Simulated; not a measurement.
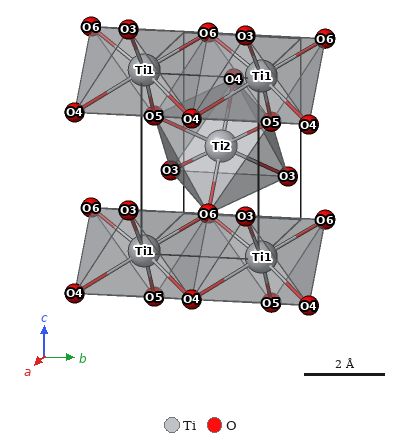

Fig. 1: The structure as given in the input (polyhedral view of the cell of the calculation, set on other vectors, seen slightly off an axis; polyhedra are completed across the faces of the cell; atoms are numbered from 1 in the order of the input). An atom can appear more than once, as a periodic image.

## What a change does: single-point calculation on TiO₂

System: TiO₂ (Pm, 6 atoms in the cell).
Method of run A: DFT PBE+U, scalar-relativistic, plane waves, PAW, Ueff = 4 eV on Ti d, no spin polarisation.

The structure derives from an entry of the Crystallography Open Database. Text and figures count atoms from 1; the logs count them from 0 in places.

### The input, run A
```yaml
crystal:
  lattice:
    - [4.640382412, 0.0, 0.0]
    - [0.0, 4.640382412, 0.0]
    - [0.0, 0.0, 3.0063836717]
  atoms:
    - { symbol: Ti, position: [-0.0646498442, 0.0, 0.0] }
    - { symbol: Ti, position: [0.5, 0.5, 0.5] }
    - { symbol: O, position: [0.3056475955, 0.3056475955, 0.0] }
    - { symbol: O, position: [0.1943524045, 0.8056475955, 0.5] }
    - { symbol: O, position: [0.6943524045, 0.6943524045, 0.0] }
    - { symbol: O, position: [0.8056475955, 0.1943524045, 0.5] }
basis:
  ecutwfc: 420
kpoints:
  mp_grid: { grid: [6, 6, 10] }
hamiltonian:
  xc: pbe
  hubbard: { sites: [{ species: Ti, l: d, u_eff: 4.0 }] }
scf:
  occupations: { method: gaussian, width: 0.05 }
output:
  forces: true
  stress: true
  eigenvalues: true
```

Launched with:
```bash
dft run input.yaml --threads 2 --pin off --max-ram 5120MiB --backend cpu --events-out ev --progress --plain --runs-dir out
```

Hardware: 2 threads of Intel Xeon @ 2.50GHz (Skylake/Cascade Lake), 189 GiB of memory available, shared host.

### Output, shortened to warnings, some set-up lines, iterations and results (run A)
```
Basis set: ecut = 420 eV, 1243 PW (Γ), exchange–correlation on 64×64×48 points (8 copies of the dense FFT grid, shifted against one another)
Symmetry: 2 space group operations
k-points: 120 of 360 (time reversal used)
Initial density: superposition of atomic densities (chi_scale 0.1, normalization cell, long waves of neutral atoms under a Hubbard term (reshape's long-wave potential 0.02 eV rms, cloud 2.26 Å wide))
[...]
SCF iter   1: F=—  HF=-7270.698995 eV  |F-HF|=—  |Δ(HF+E_count)|=         —  Δρ=9.28e-2  dr2=5.71e0  ethr=3.10e-3  ⟨swp⟩=4.9  Hψ=14236  notcnv=0
SCF iter   2: F=—  HF=-7270.027967 eV  |F-HF|=—  |Δ(HF+E_count)|=   6.71e-1  Δρ=5.39e-2  dr2=1.23e0  ethr=3.10e-3  ⟨swp⟩=2.4  Hψ=7131  notcnv=0  defer=175
SCF iter   3: F=—  HF=-7269.962542 eV  |F-HF|=—  |Δ(HF+E_count)|=   6.54e-2  Δρ=2.53e-2  dr2=3.41e-1  ethr=2.55e-3  ⟨swp⟩=2.1  Hψ=5411  notcnv=0  defer=175
SCF iter   4: F=—  HF=-7270.029277 eV  |F-HF|=—  |Δ(HF+E_count)|=   6.67e-2  Δρ=1.69e-2  dr2=1.67e-1  ethr=7.09e-4  ⟨swp⟩=2.5  Hψ=5959  notcnv=0  defer=170
SCF iter   5: F=—  HF=-7270.015125 eV  |F-HF|=—  |Δ(HF+E_count)|=   1.42e-2  Δρ=3.48e-3  dr2=9.02e-3  ethr=3.48e-4  ⟨swp⟩=2.4  Hψ=5986  notcnv=0  defer=165
SCF iter   6: F=—  HF=-7270.018202 eV  |F-HF|=—  |Δ(HF+E_count)|=   3.08e-3  Δρ=1.31e-3  dr2=1.22e-3  ethr=1.88e-5  ⟨swp⟩=2.0  Hψ=5550  notcnv=0  defer=165
SCF iter   7: F=—  HF=-7270.019179 eV  |F-HF|=—  |Δ(HF+E_count)|=   9.77e-4  Δρ=9.06e-4  dr2=5.00e-4  ethr=2.54e-6  ⟨swp⟩=2.0  Hψ=5345  notcnv=0  defer=165
SCF iter   8: F=—  HF=-7270.019156 eV  |F-HF|=—  |Δ(HF+E_count)|=   2.27e-5  Δρ=2.97e-4  dr2=4.82e-5  ethr=1.04e-6  ⟨swp⟩=2.0  Hψ=4995  notcnv=0  defer=165
SCF iter   9: F=—  HF=-7270.019177 eV  |F-HF|=—  |Δ(HF+E_count)|=   2.13e-5  Δρ=1.41e-4  dr2=1.26e-5  ethr=1.00e-7  ⟨swp⟩=2.0  Hψ=5258  notcnv=0  defer=165
SCF iter  10: F=—  HF=-7270.019178 eV  |F-HF|=—  |Δ(HF+E_count)|=   5.32e-7  Δρ=5.23e-5  dr2=1.74e-6  ethr=2.63e-8  ⟨swp⟩=2.0  Hψ=5128  notcnv=0  defer=165
SCF iter  11: F=—  HF=-7270.019179 eV  |F-HF|=—  |Δ(HF+E_count)|=   6.55e-7  Δρ=2.69e-5  dr2=3.97e-7  ethr=3.63e-9  ⟨swp⟩=2.0  Hψ=5370  notcnv=0  defer=165
SCF iter  12: F=-7270.019179 eV  HF=-7270.019179 eV  |F-HF|=1.41e-8  |Δ(HF+E_count)|=   6.11e-9  Δρ=8.91e-6  dr2=3.88e-8  ethr=2.08e-10  ⟨swp⟩=10.7  Hψ=14816  notcnv=0
SCF 1 converged in 12 iterations: F = -7270.019179 eV  dr2 = 3.88e-8
SCF converged after 12 iterations
Free energy (F): -7270.019179 eV
Harris-Foulkes:  -7270.019179 eV  (|F-HF|=1.41e-8)
Internal energy: -7270.019179 eV  (E = F + TS)
E sigma→0 (E₀):  -7270.019179 eV
Fermi energy:    10.389139 eV
--- Per-component energies (eV) ---
  E_band       = -416.842844
  E_kinetic    = 1244.925487
  E_local      = -3168.855014  (includes V_loc(G=0)·N_el)
  E_nonlocal   = 194.387228
  E_hartree    = 1202.785914
  E_xc         = -492.640430
  E_vxc        = -623.809674  (∫ρ·V_xc dr)
  E_hubbard    = 6.411982  (on-site DFT+U / exact-exchange correction)
  E_vhub       = 4.450220  (the Hubbard potential's part of the band-sum identity)
  E_paw        = -2720.618720  (= ΣΔE_a)
  E_vpaw       = -473.525216  (= ΣTr[D̂ρ^β])
  E_aug_tail   = 0.010088  (compensation charges beyond the density's cutoff)
  E_ewald      = -3536.425713
  E_smearing   = -0.000000  (= −TS)
  E_closure    = -0.000000  (closes the sum)
  Σ components = -7270.019179   (vs F -7270.019179, Δ=0.00e0)
--- Forces (eV/Å), atoms counted from 1 ---
  atom   1  Ti     4.87533045    -0.87779455     0.00000000
  atom   2  Ti    -3.77819897    -0.00878270     0.00000000
  atom   3  O      0.69108984     0.40830991     0.00000000
  atom   4  O     -0.53510145     0.07496505     0.00000000
  atom   5  O     -0.36621436    -0.56420894     0.00000000
  atom   6  O     -0.88690980     0.96749985     0.00000000
  max |Σ_I F_I| component: 1.14e-5 eV/Å
--- Stress (GPa, compression-positive) ---
       -0.726559       4.568926       0.000000
        4.568926       6.916769       0.000000
        0.000000       0.000000       7.031010
  P = ⅓ Tr σ = 4.4071 GPa (44.071 kbar)
Occupation matrices written to [file]
```

The input of run B differs as follows (lines with − go, lines with + come):
```diff
-    - { symbol: Ti, position: [-0.0646498442, 0.0, 0.0] }
+    - { symbol: Ti, position: [0.0, 0.0, -0.0997876628] }
```

Predict how the results change.

With the same functional and potentials, run B lies 71.9 meV per atom lower. The gap on the mesh goes from 1.89 to 2.55 eV. The pressure goes from 4.41 to 6.20 GPa. The largest force goes from 4.954 to 2.972 eV/Å. The SCF takes 11 iterations against 12. The irreducible k-points go from 120 to 78. On the same kind of shared host run B took about 0.61 times as long.

### Output, shortened to warnings, some set-up lines, iterations and results (run B)
```
Basis set: ecut = 420 eV, 1243 PW (Γ), exchange–correlation on 64×64×48 points (8 copies of the dense FFT grid, shifted against one another)
Symmetry: 4 space group operations
k-points: 78 of 360 (time reversal used)
Initial density: superposition of atomic densities (chi_scale 0.1, normalization cell, long waves of neutral atoms under a Hubbard term (reshape's long-wave potential 0.00 eV rms, cloud 2.26 Å wide))
[...]
SCF iter   1: F=—  HF=-7271.173190 eV  |F-HF|=—  |Δ(HF+E_count)|=         —  Δρ=9.22e-2  dr2=5.60e0  ethr=3.10e-3  ⟨swp⟩=5.0  Hψ=9238  notcnv=0
SCF iter   2: F=—  HF=-7270.468948 eV  |F-HF|=—  |Δ(HF+E_count)|=   7.04e-1  Δρ=5.25e-2  dr2=1.17e0  ethr=3.10e-3  ⟨swp⟩=2.7  Hψ=4682  notcnv=0  defer=98
SCF iter   3: F=—  HF=-7270.398662 eV  |F-HF|=—  |Δ(HF+E_count)|=   7.03e-2  Δρ=2.47e-2  dr2=3.18e-1  ethr=2.43e-3  ⟨swp⟩=2.1  Hψ=3537  notcnv=0  defer=98
SCF iter   4: F=—  HF=-7270.441094 eV  |F-HF|=—  |Δ(HF+E_count)|=   4.24e-2  Δρ=8.77e-3  dr2=5.11e-2  ethr=6.62e-4  ⟨swp⟩=2.3  Hψ=3469  notcnv=0  defer=97
SCF iter   5: F=—  HF=-7270.448225 eV  |F-HF|=—  |Δ(HF+E_count)|=   7.13e-3  Δρ=2.07e-3  dr2=4.27e-3  ethr=1.06e-4  ⟨swp⟩=2.8  Hψ=3887  notcnv=0  defer=99
SCF iter   6: F=—  HF=-7270.450294 eV  |F-HF|=—  |Δ(HF+E_count)|=   2.07e-3  Δρ=1.23e-3  dr2=1.16e-3  ethr=8.90e-6  ⟨swp⟩=2.0  Hψ=4073  notcnv=0  defer=98
SCF iter   7: F=—  HF=-7270.450377 eV  |F-HF|=—  |Δ(HF+E_count)|=   8.38e-5  Δρ=4.84e-4  dr2=1.19e-4  ethr=2.42e-6  ⟨swp⟩=2.0  Hψ=3329  notcnv=0  defer=98
SCF iter   8: F=—  HF=-7270.450398 eV  |F-HF|=—  |Δ(HF+E_count)|=   2.04e-5  Δρ=2.01e-4  dr2=2.29e-5  ethr=2.48e-7  ⟨swp⟩=2.0  Hψ=3495  notcnv=0  defer=97
SCF iter   9: F=—  HF=-7270.450413 eV  |F-HF|=—  |Δ(HF+E_count)|=   1.55e-5  Δρ=5.19e-5  dr2=2.12e-6  ethr=4.76e-8  ⟨swp⟩=2.0  Hψ=3222  notcnv=0  defer=97
SCF iter  10: F=—  HF=-7270.450415 eV  |F-HF|=—  |Δ(HF+E_count)|=   1.52e-6  Δρ=1.47e-5  dr2=1.61e-7  ethr=4.41e-9  ⟨swp⟩=2.0  Hψ=3149  notcnv=0  defer=97
SCF iter  11: F=-7270.450415 eV  HF=-7270.450415 eV  |F-HF|=8.09e-9  |Δ(HF+E_count)|=   9.66e-8  Δρ=4.24e-6  dr2=1.22e-8  ethr=2.08e-10  ⟨swp⟩=9.9  Hψ=10023  notcnv=0
SCF 1 converged in 11 iterations: F = -7270.450415 eV  dr2 = 1.22e-8
SCF converged after 11 iterations
Free energy (F): -7270.450415 eV
Harris-Foulkes:  -7270.450415 eV  (|F-HF|=8.09e-9)
Internal energy: -7270.450415 eV  (E = F + TS)
E sigma→0 (E₀):  -7270.450415 eV
Fermi energy:    10.067754 eV
--- Per-component energies (eV) ---
  E_band       = -415.040735
  E_kinetic    = 1246.709492
  E_local      = -3175.440739  (includes V_loc(G=0)·N_el)
  E_nonlocal   = 194.607941
  E_hartree    = 1206.523780
  E_xc         = -492.976375
  E_vxc        = -624.246034  (∫ρ·V_xc dr)
  E_hubbard    = 6.465604  (on-site DFT+U / exact-exchange correction)
  E_vhub       = 4.492889  (the Hubbard potential's part of the band-sum identity)
  E_paw        = -2721.101768  (= ΣΔE_a)
  E_vpaw       = -474.223173  (= ΣTr[D̂ρ^β])
  E_aug_tail   = 0.010243  (compensation charges beyond the density's cutoff)
  E_ewald      = -3535.248593
  E_smearing   = -0.000000  (= −TS)
  E_closure    = -0.000000  (closes the sum)
  Σ components = -7270.450415   (vs F -7270.450415, Δ=0.00e0)
--- Forces (eV/Å), atoms counted from 1 ---
  atom   1  Ti     0.00000000    -0.00000000     2.97212396
  atom   2  Ti     0.00000000    -0.00000000    -0.02795731
  atom   3  O      0.04115253     0.04115253    -0.16926026
  atom   4  O      0.92439127    -0.92439127    -1.30283020
  atom   5  O     -0.04115253    -0.04115253    -0.16926026
  atom   6  O     -0.92439127     0.92439127    -1.30283020
  max |Σ_I F_I| component: 1.43e-5 eV/Å
--- Stress (GPa, compression-positive) ---
        5.434643      -5.636349      -0.000000
       -5.636349       5.434643      -0.000000
       -0.000000      -0.000000       7.721369
  P = ⅓ Tr σ = 6.1969 GPa (61.969 kbar)
Occupation matrices written to [file]
```

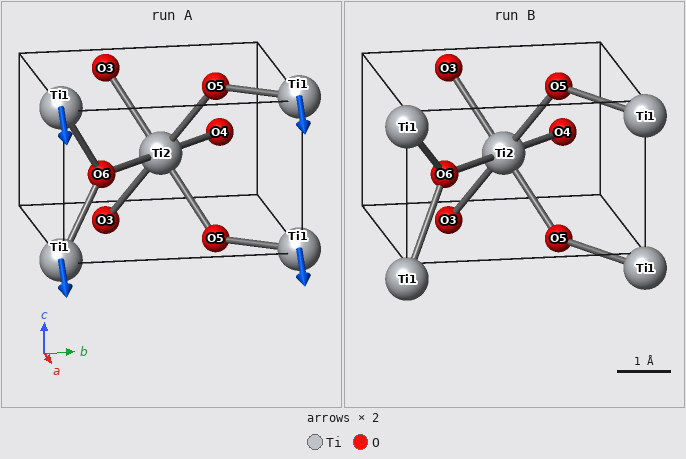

Fig. 2: The two input geometries at one scale (ball-and-stick view of the cell of the calculation, seen slightly off an axis). The blue arrows on the first give the shifts of the atoms relative to the cell, magnified 2 times. The atom that moves furthest is Ti1 (0.42 Å). O stays in place. The cell doesn't change. Among the contacts that change: Ti1–O4 2.125 → 1.753 Å, Ti1–O6 1.853 → 2.209 Å, Ti1–O5 1.806 → 2.028 Å, Ti1–O3 2.228 → 2.028 Å.

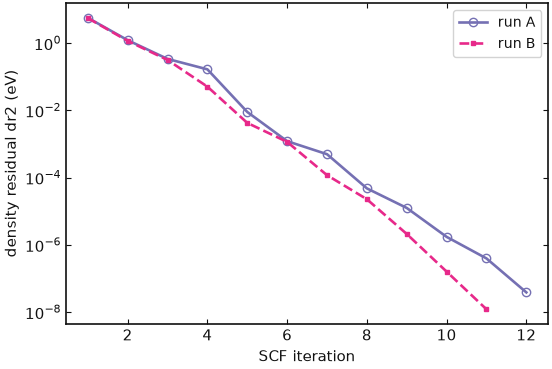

Fig. 3: Convergence of the two runs: density residual dr2 against the SCF iteration. Run A takes 12 iterations in all, and run B takes 11.

### The two runs side by side

| quantity | run A | run B |
| --- | --- | --- |
| outcome | converged | converged |
| free energy per atom (eV) | −1211.6699 | −1211.7417 |
| gap on the mesh (eV) | 1.89 | 2.55 |
| pressure (GPa) | 4.41 | 6.20 |
| largest force (eV/Å) | 4.954 | 2.972 |
| SCF iterations | 12 | 11 |
| irreducible k-points | 120 | 78 |
| plane waves at Γ | 1243 | 1243 |
| wall time (shared host) | 41 s | 25 s |

For run B: The cell is under a pressure of 6.2 GPa at this level, so it is not at its volume of zero pressure.
